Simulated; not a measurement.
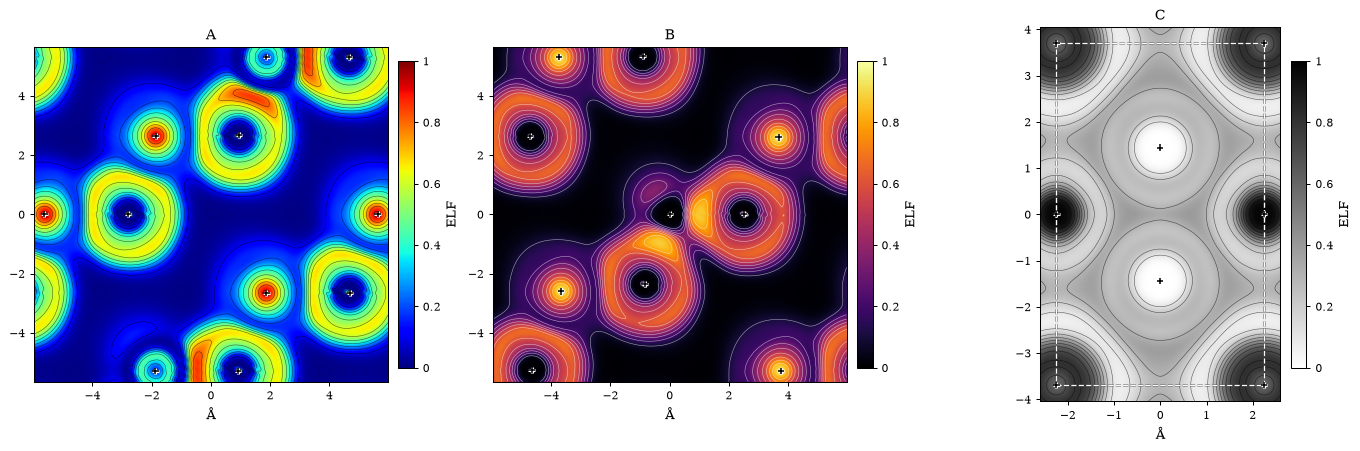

The electron localisation function of 3 systems, each on a plane through atoms (crosses mark nuclei in the plane).

Level of theory: DFT PBEsol, scalar-relativistic, plane waves, PAW.

System 1: YbIn5Co, the (100) plane of the conventional cell. Space group P4/mmm; a generated structure, not necessarily the stable one; built by placing these elements on a known structure type; computed without spin polarisation; no Hubbard U on the f states and no spin–orbit coupling.

System 2: MgCd15Te16 (cell with a defect), the (011̄) plane of the calculation cell. 

System 3: BeCd15Te16 (cell with a defect), the (11̄0) plane of the calculation cell. 

```
Be Cd Te
1.0
    -6.49109    6.49109   -6.49109
     6.49109   -6.49109   -6.49109
    -6.49109   -6.49109    6.49109
Be Cd Te
1 15 16
Direct
  0.00000 0.25000 0.75000
  0.75490 0.25000 0.99537
  0.50000 0.25000 0.25000
  0.24537 0.00490 0.75000
  0.24537 0.25000 0.50490
  0.00000 0.00490 0.99537
  0.75463 0.00463 0.25953
  0.50000 0.75000 0.75000
  0.50953 0.00463 0.50463
  0.24510 0.74047 0.99510
  0.00000 0.75000 0.25000
  0.75490 0.49537 0.75000
  0.75463 0.75953 0.50463
  0.49047 0.49510 0.99510
  0.24510 0.49510 0.24047
  0.00000 0.49537 0.50490
  0.00000 0.47273 0.75000
  0.74574 0.49898 0.99898
  0.50324 0.50426 0.25324
  0.22273 0.25000 0.75000
  0.24898 0.49898 0.49574
  0.00000 0.25000 0.97273
  0.75102 0.25000 0.24676
  0.49676 0.00102 0.75000
  0.49676 0.25000 0.50102
  0.24898 0.99574 0.99898
  0.00000 0.00102 0.24676
  0.75102 0.74676 0.75000
  0.77727 0.02727 0.52727
  0.50324 0.75324 0.00426
  0.25426 0.75324 0.25324
  0.00000 0.74676 0.50102
```

> Match each panel to its system.

Panel A is system 2, MgCd15Te16: the plane holds Mg, Cd and Te. Mg–Te (2.79 Å): the ELF peaks at about 0.85 in the valence shell of Te, 1.4 Å from its nucleus, and is about 0.85 at the midpoint. Panel B is system 3, BeCd15Te16: the plane holds Be, Cd and Te. Be–Te (2.50 Å): the ELF peaks at about 0.85 in the valence shell of Te, 1.6 Å from its nucleus, and is about 0.85 at the midpoint. Panel C is system 1, YbIn5Co: the plane holds Yb, Co and In. In–Co (2.67 Å): the ELF is about 0.30 at the midpoint.

Wall times: PBEsol cell relaxation (7 atoms), 34 s on 8 threads of Arm Neoverse V1; PBEsol relaxation (2 runs, 32 atoms), 66 s to 1.7 min each on 8 threads of Arm Neoverse V2. Launch command of the longest: `dft run input.yaml --threads 8 --pin off --max-ram 16384MiB --backend cpu --events-out ev --progress --plain --runs-dir out`. The times give a sense of scale, and aren't a controlled comparison. The hosts were shared, and the program was a development build.
